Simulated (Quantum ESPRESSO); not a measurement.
# PtS₂: 7 runs along one coordinate

System: PtS₂ (3 atoms in the cell).
Method: Kohn-Sham DFT of a periodic cell, PBE, SSSP 1.3 efficiency PBE, no spin polarisation (Quantum ESPRESSO 7.5).

The 7 runs differ only in the geometry, by an even scaling of the cell at fixed fractional positions. The structure derives from an entry of the Crystallography Open Database.

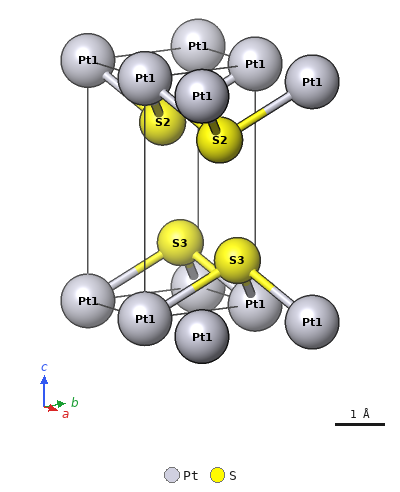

Figure 1. The structure of run 4 (ball-and-stick view of the cell of the calculation, repeated 2 × 1 × 1, seen slightly off an axis; atoms are numbered from 1 in the order of the input).

### Input of run 4
```
&CONTROL
  calculation = 'scf'
  prefix = 'pwscf'
  outdir = './tmp'
  pseudo_dir = './pseudo'
  tprnfor = .true.
  tstress = .true.
  disk_io = 'nowf'
/
&SYSTEM
  ibrav = 0
  nat = 3
  ntyp = 2
  ecutwfc = 55
  ecutrho = 440
  nbnd = 21
  occupations = 'smearing'
  smearing = 'fd'
  degauss = 0.00367493
/
&ELECTRONS
  conv_thr = 6d-10
  electron_maxstep = 120
  mixing_beta = 0.5
/
ATOMIC_SPECIES
Pt   195.0840 pt_pbe_v1.4.uspp.F.UPF
S     32.0600 s_pbe_v1.4.uspp.F.UPF
CELL_PARAMETERS angstrom
   3.5432000000    0.0000000000    0.0000000000
  -1.7716000000    3.0685012107    0.0000000000
   0.0000000000    0.0000000000    5.0388000000
ATOMIC_POSITIONS crystal
Pt     0.0000000000    0.0000000000    0.0000000000
S      0.6666666667    0.3333333333    0.7730000000
S      0.3333333333    0.6666666667    0.2270000000
K_POINTS automatic
9 9 5 0 0 0
```

Command:
```bash
OMP_NUM_THREADS=1 pw.x -in pw.in > pw.out
```

Lattice vectors (Å) and fractional positions of run 4:
```
   3.543200    0.000000    0.000000
  -1.771600    3.068501    0.000000
   0.000000    0.000000    5.038800
Pt  0.000000  0.000000  0.000000
S   0.666667  0.333333  0.773000
S   0.333333  0.666667  0.227000
```

Run 2 differs from it as follows:
```diff
-   3.5432000000    0.0000000000    0.0000000000
-  -1.7716000000    3.0685012107    0.0000000000
-   0.0000000000    0.0000000000    5.0388000000
+   3.4953130487    0.0000000000    0.0000000000
+  -1.7476565244    3.0270298944    0.0000000000
+   0.0000000000    0.0000000000    4.9706997601
```

### Results, with one run withheld

| run | volume per atom (Å³) | free energy per atom, from the lowest run given (meV) | pressure (GPa) | gap on the mesh (eV) |
| --- | --- | --- | --- | --- |
| 1 | 17.165 | 164.03 | 23.87 | 1.08 |
| 2 | 17.531 | ? | ? | ? |
| 3 | 17.896 | 75.71 | 15.09 | 1.04 |
| 4 | 18.261 | 45.51 | 11.36 | 1.02 |
| 5 | 18.626 | 23.37 | 8.02 | 1.00 |
| 6 | 18.992 | 8.44 | 5.02 | 0.97 |
| 7 | 19.357 | 0.00 | 2.33 | 0.95 |

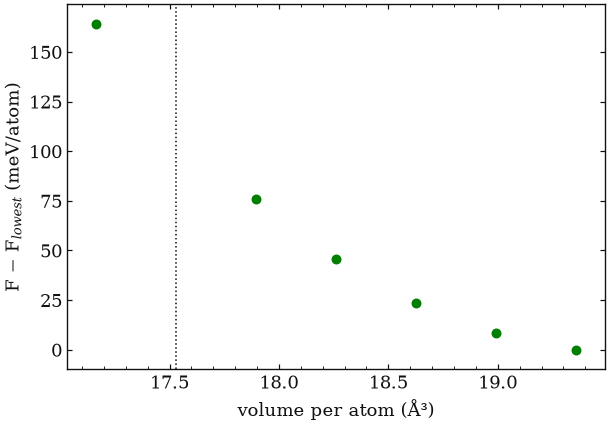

Figure 2. Free energy per atom of the runs given; the dotted line marks run 2.

Fit the runs given and predict run 2.

A cubic polynomial in V^(−2/3) (the Birch–Murnaghan form), fitted to the 6 runs given, misses them by at most 0.02 meV per atom. With x = V^(−2/3) − 0.14369 Å⁻², it reads F = 38.793 + 12541 x + 9.6544e+05 x² + 2.2374e+06 x³ (meV per atom). At run 2 it gives 114.81 meV per atom, and the run itself gives 114.87. The slope of the fit gives a pressure −dF/dV of 19.28 GPa there, and the run prints 19.24 GPa. The fit has no minimum inside this range. The gap on the mesh goes, without turning, from 1.08 eV in run 1 to 0.95 eV in run 7; run 2 has 1.06 eV. These are gaps of this functional on this mesh, which can miss the band edges; they aren't the measured gap.

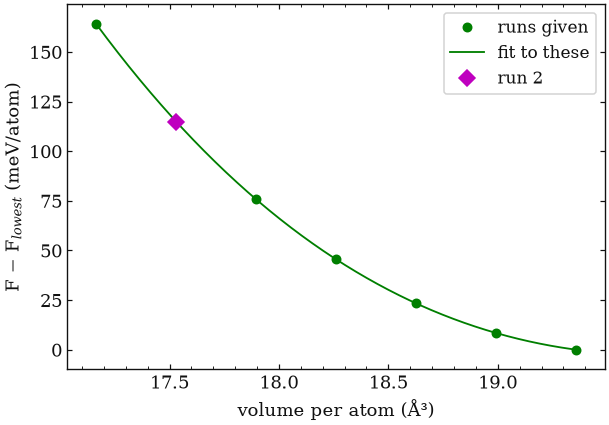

Figure 3. The fit and the withheld run.

### Some lines of the output (run 2)
```
[...]
     total energy              =    -257.93583861 Ry
     total energy              =    -258.59657955 Ry
     total energy              =    -258.93508866 Ry
     total energy              =    -258.94369402 Ry
     total energy              =    -258.94420052 Ry
     total energy              =    -258.94426241 Ry
     total energy              =    -258.94426693 Ry
     total energy              =    -258.94426706 Ry
     total energy              =    -258.94426707 Ry
     the Fermi energy is    12.0177 ev
!    total energy              =    -258.94426707 Ry
     The total energy is F=E-TS. E is the sum of the following terms:
     Computing stress (Cartesian axis) and pressure
          total   stress  (Ry/bohr**3)                   (kbar)     P=      192.38
```

Notes on the run: negative rho. Spin–orbit coupling is left out, which matters for Pt.

Timing: 7 timed runs behind this (PBE single point; inputs of 3 atoms) took 39 to 55 s of wall time each (median 40 s), on one thread of Arm Neoverse V2. The hosts were shared with other jobs, which can slow a run.
